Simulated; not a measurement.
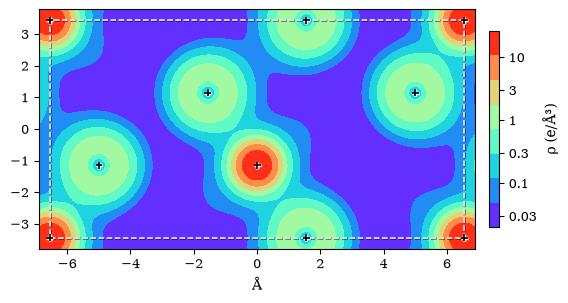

The valence electron density on a plane through atoms (crosses mark nuclei in the plane).

Computed with DFT PBEsol, scalar-relativistic, plane waves, PAW.

Candidates:
A. CuI, a = 4.00 Å, b = 4.00 Å, c = 6.48 Å, α = 90.00°, β = 90.00°, γ = 90.00°. Space group P4/nmm; a cell that goes back to a database of computed crystals (as listed there, or changed since), not necessarily the ambient phase; computed without spin polarisation.
B. CdBr₂, a = 3.97 Å, b = 3.97 Å, c = 13.10 Å, α = 90.00°, β = 90.00°, γ = 120.00°. Space group P6₃mc.
C. MgPb₂WO₆, a = 7.95 Å, b = 7.95 Å, c = 7.95 Å, α = 90.00°, β = 90.00°, γ = 90.00°. Space group Fm-3m; a cell that goes back to a database of computed crystals (as listed there, or changed since), not necessarily the ambient phase.

Question: Which candidate gave the map?

Answer: Candidate B: CdBr₂ on the (110) plane of the conventional cell, which holds Cd and Br. Cd–Br (2.77 Å): ρ at the midpoint is about 0.29 e/Å³.

Timing: 3 timed runs behind this (PBEsol cell relaxation; inputs of 4 to 10 atoms) needed 16 to 32 s of wall time each, on 1 to 4 threads of Arm Neoverse V2 or Intel Xeon 6975P-C (Granite Rapids). The hosts were shared, and the program was a development build.
